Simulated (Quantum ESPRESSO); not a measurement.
Consider Li₂TiO₃.

Input

```
&CONTROL
  calculation = 'scf'
  prefix = 'pwscf'
  outdir = './tmp'
  pseudo_dir = './pseudo'
  tprnfor = .true.
  tstress = .true.
  disk_io = 'low'
/
&SYSTEM
  ibrav = 0
  celldm(1) = 8
  nat = 12
  ntyp = 3
  ecutwfc = 55
  ecutrho = 440
  nbnd = 48
  occupations = 'smearing'
  smearing = 'fd'
  degauss = 0.00367493
/
&ELECTRONS
  conv_thr = 2.4d-09
  electron_maxstep = 120
  mixing_beta = 0.5
/
ATOMIC_SPECIES
Ti    47.8670 ti_pbe_v1.4.uspp.F.UPF
O     15.9990 O.pbe-n-kjpaw_psl.0.1.UPF
Li     6.9400 li_pbe_v1.4.uspp.F.UPF
CELL_PARAMETERS alat
  0.6073209834359  -1.0111965429065   0.0000000000000
  0.6073209834359   1.0111965429065   0.0000000000000
 -0.4441467142197   0.0000000000000   1.1030719553123
ATOMIC_POSITIONS crystal
Ti     0.5896021000    0.4103979000    0.7500000000
Ti     0.4103979000    0.5896021000    0.2500000000
O      0.0000000000    0.5000000000    0.0000000000
O      0.6493845900    0.7983304600    0.0111928800
O      0.5000000000    0.0000000000    0.5000000000
O      0.3506154100    0.2016695400    0.9888071200
O      0.2016695400    0.3506154100    0.4888071200
O      0.7983304600    0.6493845900    0.5111928800
Li     0.2437255100    0.7562744900    0.7500000000
Li     0.9194118500    0.0805881500    0.7500000000
Li     0.7562744900    0.2437255100    0.2500000000
Li     0.0805881500    0.9194118500    0.2500000000
K_POINTS automatic
7 7 6 0 0 0
```

Launched as:

```sh
OMP_NUM_THREADS=1 mpirun -n 2 pw.x -nk 2 -in pw.in > pw.out
OMP_NUM_THREADS=1 mpirun -n 1 pp.x -in pp_density.in > pp_density.out
OMP_NUM_THREADS=1 mpirun -n 1 pp.x -in pp_potential.in > pp_potential.out
```

Below, planes, directions and counts refer to the conventional cell (a = 5.14 Å, b = 8.56 Å, c = 5.03 Å, α = 90.00°, β = 111.93°, γ = 90.00°).

Space group C2/c; a structure from a database of computed crystals, not necessarily the ambient phase; computed pressure about 4 GPa in this cell.

Theory: Kohn-Sham DFT of a periodic cell, PBE, SSSP 1.3 efficiency PBE in Quantum ESPRESSO.

What will maps of the valence pseudo-density show?

Answer. Ti–O (1.95 Å): the density is about 0.74 e/Å³ at the midpoint.
Li–O (2.11 Å): ρ is about 0.26 e/Å³ halfway.
Li–O (2.27 Å): ρ at the midpoint is about 0.18 e/Å³.

Does the calculation give a band gap?

Answer. It is gapped, with a Kohn–Sham gap of 2.6 eV on the k-point mesh (the band edges may lie off the mesh, which would make the gap smaller).

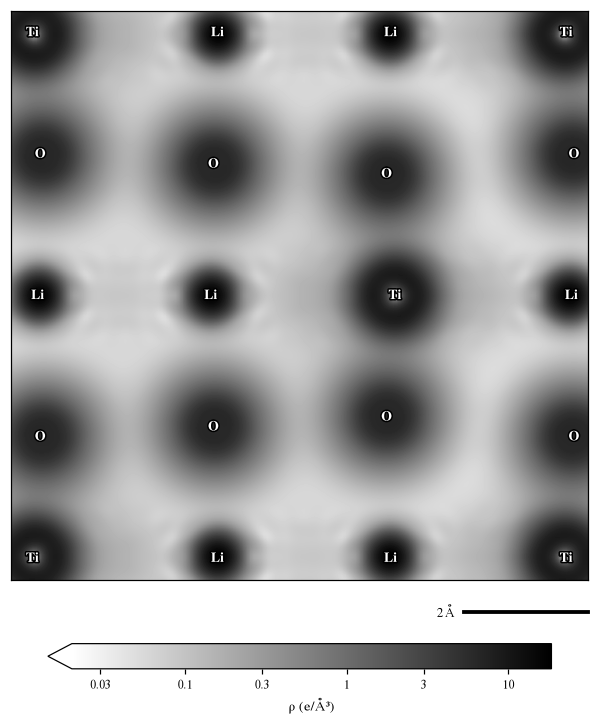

Computed valence pseudo-density on the (101) plane of the conventional cell. 

A run of the PBE single point behind this (12 atoms in its input) took 2.6 min on 2 MPI ranks of Intel Xeon 6975P-C (Granite Rapids). The host was shared with other jobs, which can slow a run. Quantum ESPRESSO was version 7.5.
